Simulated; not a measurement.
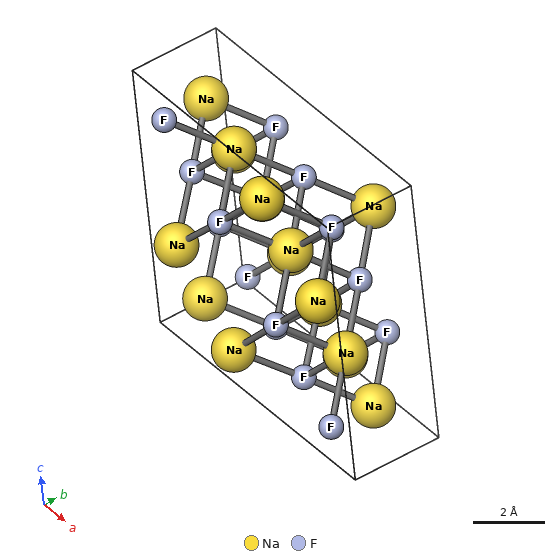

A ball-and-stick rendering, viewed slightly off an axis. The lines enclose the supercell; boundary atoms appear with their images. The host is NaF, in a cell of 32 sites, and the cell is neutral.

### Identify the point defect.

A fluorine vacancy. Around the empty site lie six Na at about 2.4 Å.

The calculation used an electronic-structure code, DFT PBE, scalar-relativistic, plane waves, PAW, with wavefunction cutoff 420 eV, k-grid 2×2×2, Gaussian smearing of 0.01 eV, collinear spins.

### Is a magnetic moment found?

Yes, a net moment of 1.0 μB per cell in this solution.

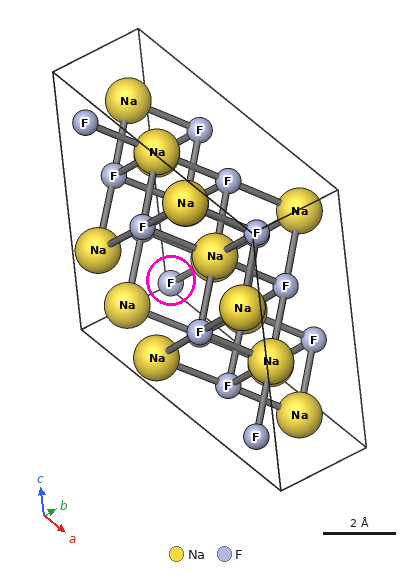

The same cell with a ring at the defect's site.

The atoms were relaxed in the host's cell with DFT PBE, scalar-relativistic, plane waves, PAW.

Time and hardware: the PBE relaxation behind this (31 atoms in its input) took 18 s (wall time) on 4 threads of Arm Neoverse V1, with a peak memory of 1.3 GiB. The machine was shared, and the program was a development build.
